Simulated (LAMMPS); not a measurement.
SiC: geometry relaxation

SiC (2 atoms in the cell), computed with classical potential SiC_Erhart-Albe.tersoff (style tersoff) (LAMMPS 22 Jul 2025 update 4).

The structure derives from an entry of the Crystallography Open Database. The geometry comes from this level: r2SCAN.

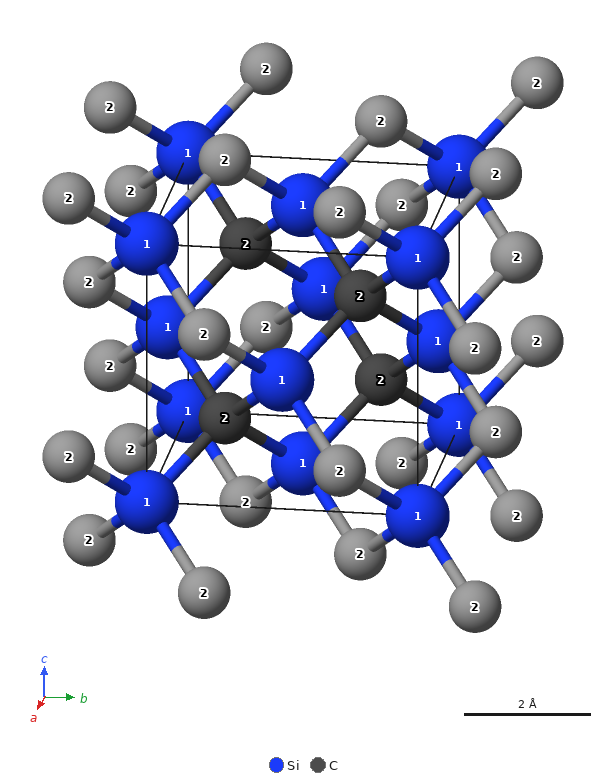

*The input geometry (ball-and-stick view of the cell 4 times as large as that of the calculation, set on its symmetry axes, seen at an oblique angle; neighbours outside the cell are drawn fainter; atoms are numbered from 1 in the order of the input).*

Near neighbours in the crystal (not all of them lie inside the picture): Si has 4 C at 1.89 Å; C has 4 Si at 1.89 Å.

Input:
```
units metal
boundary p p p
atom_style atomic
read_data data.lmp
pair_style tersoff
pair_coeff * * SiC_Erhart-Albe.tersoff Si C
thermo_style custom step pe press pxx pyy pzz pyz pxz pxy vol fmax
thermo_modify format float %.8f
dump 1 all custom 10 dump.lmp id type x y z fx fy fz
dump_modify 1 sort id format float %.8f
thermo 10
fix 1 all box/relax tri 0.0 vmax 0.001
min_style cg
minimize 0.0 1.0e-6 400 4000
minimize 0.0 1.0e-6 400 4000
unfix 1
undump 1
write_dump all custom end.lmp id type x y z modify sort id format float %.8f
run 0
```

File data.lmp:
```
crystal

2 atoms
2 atom types

0.0 3.08022738 xlo xhi
0.0 2.66755516 ylo yhi
0.0 2.51499512 zlo zhi
1.54011369 1.54011369 0.88918505 xy xz yz

Masses

1 28.0850
2 12.0110

Atoms

1 1 3.08022738 0.00000000 0.00000000
2 2 1.54011369 0.88918505 0.62874878
```

Launched with:
```bash
lmp -in in.lmp -log none -nocite
```

What the program printed:
```
using 1 OpenMP thread(s) per MPI task
Reading data file ...
  triclinic box = (0 0 0) to (3.0802274 2.6675552 2.5149951) with tilt (1.5401137 1.5401137 0.88918505)
WARNING: Triclinic box skew is large. LAMMPS will run inefficiently. (src/src/domain.cpp:221)
  1 by 1 by 1 MPI processor grid
  reading atoms ...
  2 atoms
  read_data CPU = 0.004 seconds
Neighbor list info ...
  max neighbors/atom: 2000, page size: 100000
  master list distance cutoff = 4.96
  ghost atom cutoff = 4.96
  binsize = 2.48, bins = 3 2 2
  1 neighbor lists, perpetual/occasional/extra = 1 0 0
  (1) pair tersoff, perpetual
      attributes: full, newton on
      pair build: full/bin/atomonly
      stencil: full/bin/3d
      bin: standard
Setting up cg style minimization ...
  Unit style    : metal
  Current step  : 0
WARNING: Energy due to 6 extra global DOFs will be included in minimizer energies
 (src/src/min.cpp:222)
Per MPI rank memory allocation (min/avg/max) = 4.208 | 4.208 | 4.208 Mbytes
   Step         PotEng         Press           Pxx            Pyy            Pzz            Pyz            Pxz            Pxy           Volume          Fmax
         0  -12.67827654 5006.50534329 5006.50529389 5006.49887980 5006.51185617 0.00401745 0.00000000 0.00000000 20.66490115 0.00000008
        10  -12.67834825 -2.62855472 -3.90465187 -1.35225807 -2.62875422 -0.19239877 -3.03941734 -0.11006328 20.71090869 0.00001519
        15  -12.67834825 0.02157946 0.02703533 0.01611329 0.02158974 0.02417991 0.03054510 0.02585914 20.71088421 0.00000023
Loop time of 0.000519882 on 1 procs for 15 steps with 2 atoms

52.9% CPU use with 1 MPI tasks x 1 OpenMP threads

Minimization stats:
  Stopping criterion = force tolerance
  Energy initial, next-to-last, final =
     -12.6782765413271  -12.6783482486173  -12.6783482485602
  Force two-norm initial, final = 0.11184544 9.2583955e-07
  Force max component initial, final = 0.064574079 4.832298e-07
  Final line search alpha, max atom move = 1 4.832298e-07
  Iterations, force evaluations = 15 30

MPI task timing breakdown:
Section |  min time  |  avg time  |  max time  |%varavg| %total
---------------------------------------------------------------
Pair    | 0.00022808 | 0.00022808 | 0.00022808 |   0.0 | 43.87
Neigh   | 0          | 0          | 0          |   0.0 |  0.00
Comm    | 4.7501e-05 | 4.7501e-05 | 4.7501e-05 |   0.0 |  9.14
Output  | 3.2096e-05 | 3.2096e-05 | 3.2096e-05 |   0.0 |  6.17
Modify  | 0          | 0          | 0          |   0.0 |  0.00
Other   |            | 0.0002122  |            |       | 40.82

Nlocal:              2 ave           2 max           2 min
Histogram: 1 0 0 0 0 0 0 0 0 0
Nghost:            187 ave         187 max         187 min
Histogram: 1 0 0 0 0 0 0 0 0 0
Neighs:              0 ave           0 max           0 min
Histogram: 1 0 0 0 0 0 0 0 0 0
FullNghs:           92 ave          92 max          92 min
Histogram: 1 0 0 0 0 0 0 0 0 0

Total # of neighbors = 92
Ave neighs/atom = 46
Neighbor list builds = 0
Dangerous builds = 0
Setting up cg style minimization ...
  Unit style    : metal
  Current step  : 15
WARNING: Energy due to 6 extra global DOFs will be included in minimizer energies
 (src/src/min.cpp:222)
Per MPI rank memory allocation (min/avg/max) = 5.459 | 5.459 | 5.459 Mbytes
   Step         PotEng         Press           Pxx            Pyy            Pzz            Pyz            Pxz            Pxy           Volume          Fmax
        15  -12.67834825 0.02157945 0.02703533 0.01611329 0.02158973 0.02417991 0.03054510 0.02585914 20.71088421 0.00000023
        16  -12.67834825 -0.00977448 -0.01695111 -0.00259076 -0.00978156 0.01167797 0.01271191 0.00402026 20.71088450 0.00000009
Loop time of 0.000353877 on 1 procs for 1 steps with 2 atoms

18.9% CPU use with 1 MPI tasks x 1 OpenMP threads

Minimization stats:
  Stopping criterion = force tolerance
  Energy initial, next-to-last, final =
     -12.6783482485602  -12.6783482485602  -12.6783482485602
  Force two-norm initial, final = 9.2642801e-07 4.0212651e-07
  Force max component initial, final = 4.8358796e-07 2.1912223e-07
  Final line search alpha, max atom move = 1 2.1912223e-07
  Iterations, force evaluations = 1 2

MPI task timing breakdown:
Section |  min time  |  avg time  |  max time  |%varavg| %total
---------------------------------------------------------------
Pair    | 0.0002347  | 0.0002347  | 0.0002347  |   0.0 | 66.32
Neigh   | 0          | 0          | 0          |   0.0 |  0.00
Comm    | 5.599e-06  | 5.599e-06  | 5.599e-06  |   0.0 |  1.58
Output  | 0          | 0          | 0          |   0.0 |  0.00
Modify  | 0          | 0          | 0          |   0.0 |  0.00
Other   |            | 0.0001136  |            |       | 32.10

Nlocal:              2 ave           2 max           2 min
Histogram: 1 0 0 0 0 0 0 0 0 0
Nghost:            187 ave         187 max         187 min
Histogram: 1 0 0 0 0 0 0 0 0 0
Neighs:              0 ave           0 max           0 min
Histogram: 1 0 0 0 0 0 0 0 0 0
FullNghs:           92 ave          92 max          92 min
Histogram: 1 0 0 0 0 0 0 0 0 0

Total # of neighbors = 92
Ave neighs/atom = 46
Neighbor list builds = 0
Dangerous builds = 0
WARNING: No fixes with time integration, atoms won't move
Setting up Verlet run ...
  Unit style    : metal
  Current step  : 16
  Time step     : 0.001
Per MPI rank memory allocation (min/avg/max) = 3.083 | 3.083 | 3.083 Mbytes
   Step         PotEng         Press           Pxx            Pyy            Pzz            Pyz            Pxz            Pxy           Volume          Fmax
        16  -12.67834825 -0.00977448 -0.01695111 -0.00259076 -0.00978156 0.01167797 0.01271191 0.00402026 20.71088450 0.00000009
Loop time of 1.317e-06 on 1 procs for 0 steps with 2 atoms

0.0% CPU use with 1 MPI tasks x 1 OpenMP threads

MPI task timing breakdown:
Section |  min time  |  avg time  |  max time  |%varavg| %total
---------------------------------------------------------------
Pair    | 0          | 0          | 0          |   0.0 |  0.00
Neigh   | 0          | 0          | 0          |   0.0 |  0.00
Comm    | 0          | 0          | 0          |   0.0 |  0.00
Output  | 0          | 0          | 0          |   0.0 |  0.00
Modify  | 0          | 0          | 0          |   0.0 |  0.00
Other   |            | 1.317e-06  |            |       |100.00

Nlocal:              2 ave           2 max           2 min
Histogram: 1 0 0 0 0 0 0 0 0 0
Nghost:            187 ave         187 max         187 min
Histogram: 1 0 0 0 0 0 0 0 0 0
Neighs:              0 ave           0 max           0 min
Histogram: 1 0 0 0 0 0 0 0 0 0
FullNghs:           92 ave          92 max          92 min
Histogram: 1 0 0 0 0 0 0 0 0 0

Total # of neighbors = 92
Ave neighs/atom = 46
Neighbor list builds = 0
Dangerous builds = 0
```

Trajectory as extended XYZ (Å, eV, eV/Å), 4 frames, from step=0 to step=16:
```
2
Lattice="3.0802 0.0000 0.0000 1.5401 2.6676 0.0000 1.5401 0.8892 2.5150" Properties=species:S:1:pos:R:3:forces:R:3 step=0 energy=-12.67828 pressure_GPa=0.50
Si    0.0000    0.0000    0.0000    0.0000   0.0000   0.0000
C     1.5401    0.8892    0.6287    0.0000   0.0000   0.0000
2
Lattice="3.0825 0.0000 0.0000 1.5413 2.6695 0.0000 1.5413 0.8898 2.5169" Properties=species:S:1:pos:R:3:forces:R:3 step=10 energy=-12.67835 pressure_GPa=-0.00
Si   -0.0011   -0.0010   -0.0009    0.0000   0.0000   0.0000
C     1.5401    0.8889    0.6283    0.0000   0.0000   0.0000
2
Lattice="3.0825 0.0000 0.0000 1.5413 2.6695 0.0000 1.5413 0.8898 2.5169" Properties=species:S:1:pos:R:3:forces:R:3 step=15 energy=-12.67835 pressure_GPa=0.00
Si   -0.0011   -0.0010   -0.0009    0.0000   0.0000   0.0000
C     1.5401    0.8889    0.6283    0.0000   0.0000   0.0000
2
Lattice="3.0825 0.0000 0.0000 1.5413 2.6695 0.0000 1.5413 0.8898 2.5169" Properties=species:S:1:pos:R:3:forces:R:3 step=16 energy=-12.67835 pressure_GPa=-0.00
Si    3.0814    3.5584    2.5159    0.0000   0.0000   0.0000
C     1.5401    0.8889    0.6283    0.0000   0.0000   0.0000
```

Key numbers:

```tsv
quantity	value
outcome	converged
space group (tolerance 0.01 Å)	F-43m (216)
potential energy	−12.6783 eV
pressure	0.00 GPa
final volume	20.71 Å³
final cell	a = 3.083 Å, b = 3.083 Å, c = 3.083 Å, α = 60.00°, β = 60.00°, γ = 60.00°
hardware	1 thread of Intel Xeon @ 2.50GHz (Skylake/Cascade Lake), 189 GiB of memory available, shared host
wall time	0.98 s
peak memory	0.028 GiB
```
